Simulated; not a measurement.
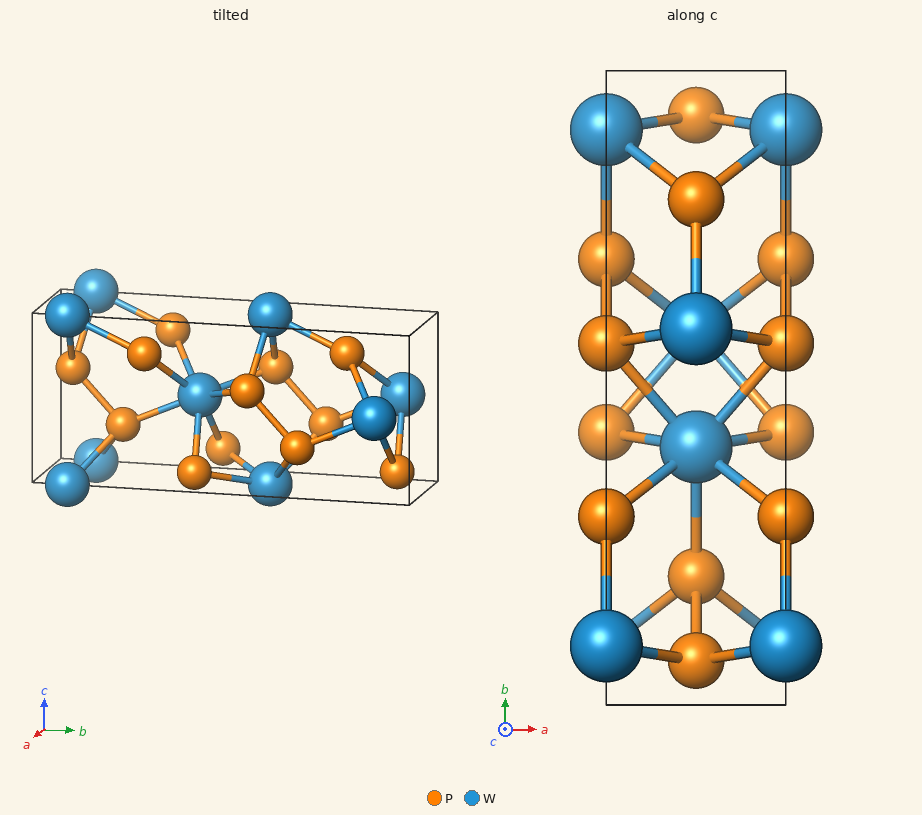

The crystal in a ball-and-stick representation, seen slightly off an axis and along the c axis. The lines enclose the conventional unit cell; boundary atoms appear with their images. Cell: a = 3.15 Å, b = 11.13 Å, c = 4.95 Å, α = 90.00°, β = 90.00°, γ = 90.00°.

Provenance: a structure as deposited in the Crystallography Open Database. Earlier steps of the study may have refined or changed the cell and positions. It went into a calculation with the program.

> In words:

It has the composition P₂W. It takes space group Cmc2_1 (No. 36) on a base-centred orthorhombic lattice. One cell contains 8 P, 4 W, 12 atoms in all. Each W is bonded to seven P at about 2.5 Å. P takes two kinds of site: 4a with four W and one P (about 2.5 Å to W, 2.2 Å to P); 4a with three W and one P (about 2.5 Å to W, 2.2 Å to P). Some metal-metal contacts may not be counted. The bonds build a three-dimensional framework.

Run with an electronic-structure code, DFT PBEsol, scalar-relativistic, plane waves, PAW and these settings: a basis cut at 420 eV, k-points about 0.17 Å⁻¹ apart, Gaussian smearing of 0.1 eV, no spin polarisation.

> Metal or not?

No gap: in this calculation bands cross the Fermi level.

> What are the atomic charges by Bader's partition?

P -0.50 to -0.37 e; W +0.87 e.

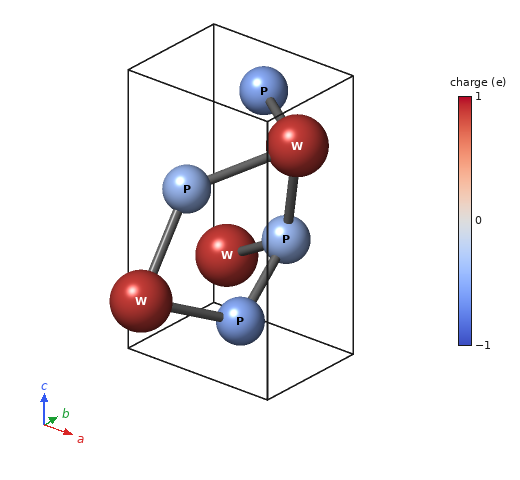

The atoms coloured by those charges. The run's cell of 6 atoms is drawn in a reduced setting, so axes and origin can differ from the first picture.

> Do the forces and the stress vanish for this geometry?

Yes. All forces vanish to within 0.01 eV/Å. The pressure is 0.0 GPa, close to zero.

A run of the PBEsol single point behind this (6 atoms in its input) needed 2.7 min of wall time on 2 threads of Intel Xeon Platinum 8488C (Sapphire Rapids), with a peak memory of 1.4 GiB. Launch command: `dft run input.yaml --threads 2 --pin off --max-ram 5120MiB --backend cpu --events-out ev --progress --plain --runs-dir out`. The host was shared, so the time is rough. The program was a development build.
